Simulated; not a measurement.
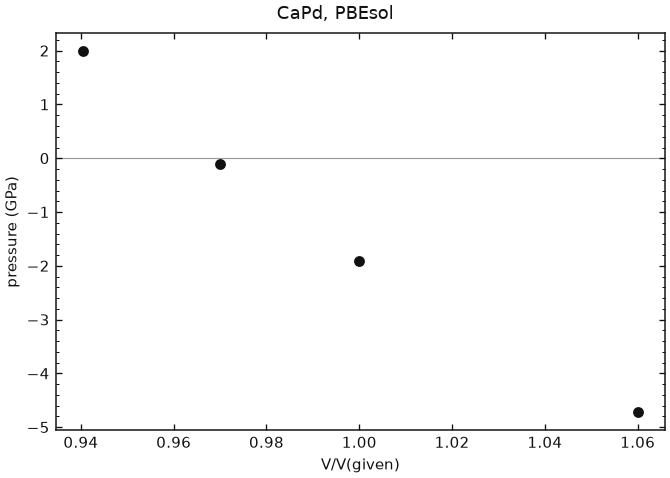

The picture above shows the pressure against V/V(given) for CaPd, space group Pm-3m (No. 221).

The given structure:
```cif
data_structure
_symmetry_space_group_name_H-M 'P 1'
_symmetry_Int_Tables_number 1
_cell_length_a 3.5057
_cell_length_b 3.5057
_cell_length_c 3.5057
_cell_angle_alpha 90.000
_cell_angle_beta 90.000
_cell_angle_gamma 90.000
_cell_volume 43.08
loop_
_atom_site_label
_atom_site_type_symbol
_atom_site_fract_x
_atom_site_fract_y
_atom_site_fract_z
_atom_site_occupancy
Ca1 Ca 0.00000 0.00000 0.00000 1
Pd1 Pd 0.50000 0.50000 0.50000 1
```

Computed with an electronic-structure code: periodic Kohn-Sham DFT of a crystal at fixed atoms, scaled to the stated factor times the given cell; pressure positive in compression. Level: PBEsol.

- method: frozen-core PAW
- relativity: scalar
- k mesh: 12×12×12
- occupations: Fermi–Dirac
- smearing width: 0.05 eV
- wave cutoff: 420 eV
- PAW set: soft_2

V(given) is 21.54 Å³/atom.

The point at V/V(given) 1.030 is left out of the plot. What does the calculation give there?

```csv
V/V(given),pressure (GPa)
1.030,-3.434
```

Keep in mind: PAW files made with PBE.

Cost: 5 timed runs behind this (inputs of 2 atoms) needed 4.5 to 12 s of wall time each (median 5.3 s), on one thread of Arm Neoverse V1. Launch command: `dft run input.yaml --threads 1 --pin off --max-ram 2048MiB --backend cpu --events-out ev --progress --plain --runs-dir out`. The hosts were shared with other jobs. The program was a development build.
